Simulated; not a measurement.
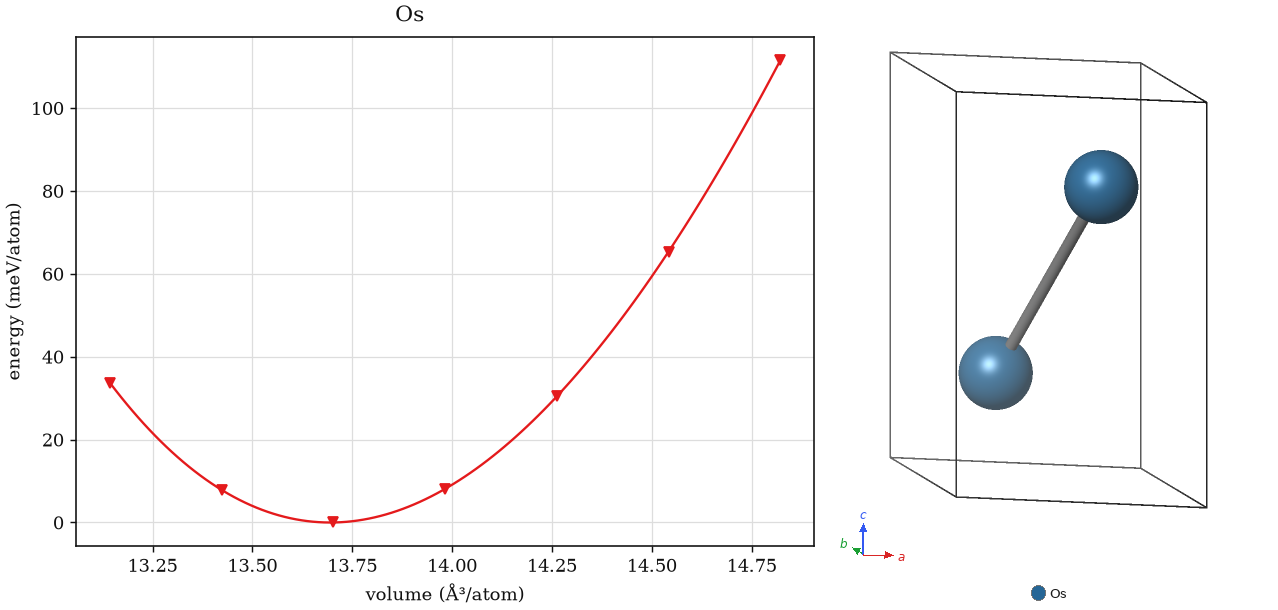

Plotted: energy against volume for Os, space group P6_3/mmc (No. 194). The conventional cell is drawn beside the plot.

Starting cell:
```cif
data_structure
_symmetry_space_group_name_H-M 'P 1'
_symmetry_Int_Tables_number 1
_cell_length_a 2.7341
_cell_length_b 2.7341
_cell_length_c 4.3197
_cell_angle_alpha 90.000
_cell_angle_beta 90.000
_cell_angle_gamma 120.000
_cell_volume 27.96
loop_
_atom_site_label
_atom_site_type_symbol
_atom_site_fract_x
_atom_site_fract_y
_atom_site_fract_z
_atom_site_occupancy
Os1 Os 0.66667 0.33333 0.75000 1
Os2 Os 0.33333 0.66667 0.25000 1
```

Computed with an electronic-structure code: plane-wave DFT, no spin polarisation; energies at scaled volumes of the given cell, shape and fractions fixed, counted from the fit's minimum, third-order Birch-Murnaghan fit. Level: SVWN5.

- k mesh: 11×11×6
- occupations: Fermi–Dirac
- smearing width: 0.05 eV
- potentials: built-in PAW
- wave cutoff: 420 eV
- density cutoff: 1680 eV

This calculation gives: equilibrium volume 13.70 Å³/atom and bulk modulus 449 GPa.

Now the level changes from SVWN5 to RPBE. How do these quantities change?

The equilibrium volume rises from 13.70 to 14.43 Å³/atom (+5.3 %) and the bulk modulus falls from 449 to 383 GPa (−15 %).

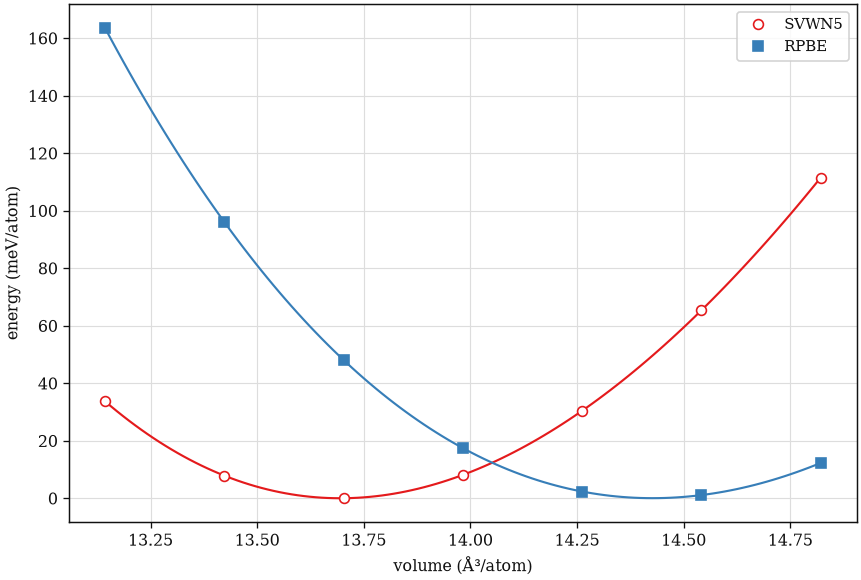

The two results together.

For SVWN5, limits of the calculation: the atomic fractions, and in a volume scan the shape, are frozen while scaling, which makes layered, chain and framework solids too stiff.

For RPBE, limits of the calculation: the functional was run on potentials made for another functional; the atomic fractions, and in a volume scan the shape, are frozen while scaling, which makes layered, chain and framework solids too stiff.

V0 and the bulk modulus come from third-order Birch–Murnaghan fits.

Wall time of the runs with 2 atoms in the input: RPBE single point (7 runs), 0.79 to 1.2 s each; SVWN5 single point (7 runs), 0.76 to 1.1 s each; RPBE equation of state, 6.4 s; SVWN5 equation of state, 6.4 s. They ran on 2 threads of Arm Neoverse V2. Each time covers all that its run computed. The hosts were shared with other jobs. The program was a development build.
